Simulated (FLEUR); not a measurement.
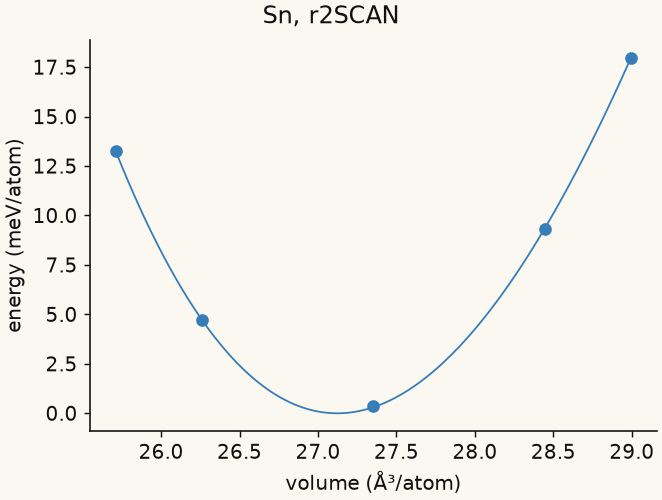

Plotted: energy against volume for Sn, space group I4/mmm (No. 139).

Cell as given: a = 3.316 Å, b = 3.316 Å, c = 3.316 Å, α = 104.53°, β = 104.53°, γ = 119.88°; 1 atom.

Computed with FLEUR MaX-R8.1 (later development tree): all-electron LAPW DFT, no spin polarisation; energies at scaled volumes of the given cell, shape and fractions fixed, counted from the fit's minimum, third-order Birch-Murnaghan fit. Level: r2SCAN.

- k mesh: 10×10×10
- occupations: Fermi–Dirac
- smearing width: 0.05 eV
- potentials: all electron
- program settings: basis FLAPW, kmax 4.1 1/bohr

**How stiff is the solid, and where is its volume at rest?**

A third-order Birch–Murnaghan fit gives V0 = 27.12 Å³/atom, B0 = 51.5 GPa and B′ = 5.5.

Note: the atomic fractions, and in a volume scan the shape, are frozen while scaling, which makes layered, chain and framework solids too stiff.

The computed values:

```csv
volume (Å³/atom),energy (meV/atom)
25.71,13.25
26.26,4.71
27.35,0.35
28.45,9.33
28.99,17.98
```
